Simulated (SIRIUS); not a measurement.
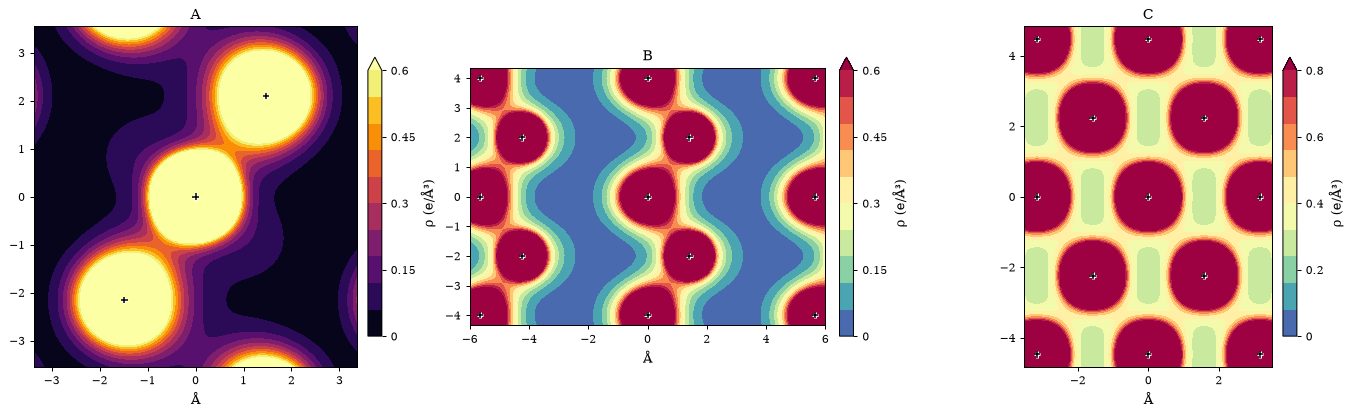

The electron density of 3 systems, each on a plane through atoms (crosses mark nuclei in the plane).

Level of theory: Kohn-Sham DFT of a periodic cell, PBEsol, all-electron FP-LAPW in SIRIUS.

System 1: W, the (011) plane of the conventional cell. Space group Im-3m.

```
W
1.0
     3.16469    0.00000    0.00000
     0.00000    3.16469    0.00000
     0.00000    0.00000    3.16469
W
2
Direct
  0.00000 0.00000 0.00000
  0.50000 0.50000 0.50000
```

System 2: ZrS₂, the (110) plane of the conventional cell. Space group P1; a cell that goes back to a database of computed crystals (as listed there, or changed since), not necessarily the ambient phase; not relaxed (largest force 0.6 eV/Å).

```xyz
3
Lattice="3.6914 0.0000 0.0000 -1.8457 3.1968 0.0000 0.0000 0.0000 6.0411" Properties=species:S:1:pos:R:3 pbc="T T T"
Zr    0.0059    0.0047    0.0039
S    -0.0257    2.1361    1.4717
S     1.8418    1.1081    4.5613
```

System 3: GaAs, the (101) plane of the conventional cell. Space group F-43m.

```yaml
crystal:
  lattice:
    - [5.65370, 0.00000, 0.00000]
    - [0.00000, 0.00000, -5.65370]
    - [0.00000, 5.65370, 0.00000]
  atoms:
    - { symbol: As, position: [0.75000, 0.75000, 0.25000] }
    - { symbol: As, position: [0.25000, 0.75000, 0.75000] }
    - { symbol: As, position: [0.25000, 0.25000, 0.25000] }
    - { symbol: As, position: [0.75000, 0.25000, 0.75000] }
    - { symbol: Ga, position: [0.50000, 0.50000, 0.00000] }
    - { symbol: Ga, position: [0.00000, 0.50000, 0.50000] }
    - { symbol: Ga, position: [0.00000, 0.00000, 0.00000] }
    - { symbol: Ga, position: [0.50000, 0.00000, 0.50000] }
```

Question: Which map belongs to which system?

Answer: Panel A is system 2, ZrS₂: the plane holds Zr and S. Zr–S (2.57 Å): the density is about 0.44 e/Å³ at the midpoint. Panel B is system 3, GaAs: the plane holds As and Ga. Ga–As (2.45 Å): ρ at the midpoint is about 0.49 e/Å³. Panel C is system 1, W: the plane holds W. W–W (2.74 Å): ρ at the midpoint is about 0.42 e/Å³.

Cost: 3 timed runs behind this (PBEsol single point) needed 63 s to 8.8 min of wall time each, on one thread of Arm Neoverse V1 or Intel Xeon at 2.5 GHz (Skylake/Cascade Lake). The hosts were shared with other jobs, which can slow a run.
